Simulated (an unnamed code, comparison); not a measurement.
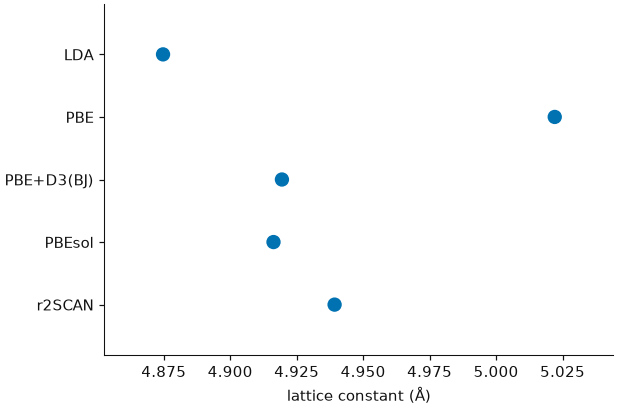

The plot gives the lattice constant a (Pnma, standard setting) of Ni₂Si (orthorhombic Pnma), space group Pnma (No. 62) by several levels of theory; the measured value is left out.

How it was computed, with the unnamed code: density functional and related methods for the ideal system with static nuclei, beside a published experiment.

The measurement: diffraction, literature.

Settings: LDA: 420 eV, k mesh 8×10×6, own relaxed cell; PBE: 420 eV, k mesh 8×10×6, own relaxed cell; PBE+D3(BJ): 420 eV, k mesh 8×10×6, own relaxed cell; PBEsol: 420 eV, k mesh 8×10×6, own relaxed cell; r2SCAN: 500 eV, k mesh 8×10×6, own relaxed cell.

Question: Where does the measured value lie?

Answer: The measured value is 4.992 Å. Nearest: PBE. From nearest to farthest: PBE 5.022 (+0.6 %); r2SCAN 4.939 (−1.1 %); PBE+D3(BJ) 4.919 (−1.5 %); PBEsol 4.916 (−1.5 %); LDA 4.875 (−2.3 %) (values in Å). The measurement lies within the span of the levels: LDA falls short and PBE overshoots, the usual pattern of over- and underbinding.

Note: measured value quoted from an earlier experiment; about the measurement: literature experimental value used as calculation input; about the measurement and the calculation: same lattice constant in the same Pnma setting; an experimental diffraction value quoted from the literature, set beside the static computed one.

Wall times with 12 atoms in the input, where recorded: PBE single point, 12 s; PBE cell relaxation, 3.7 min; PBE+D3(BJ) cell relaxation, 4.2 min; LDA cell relaxation, 4.3 min; PBEsol cell relaxation, 4.8 min; r2SCAN cell relaxation, 11 min. They ran on 4 threads of Intel Xeon at 2.5 GHz (Skylake/Cascade Lake). Each time covers all that its run computed. The hosts were shared, and the unnamed code was a development build.
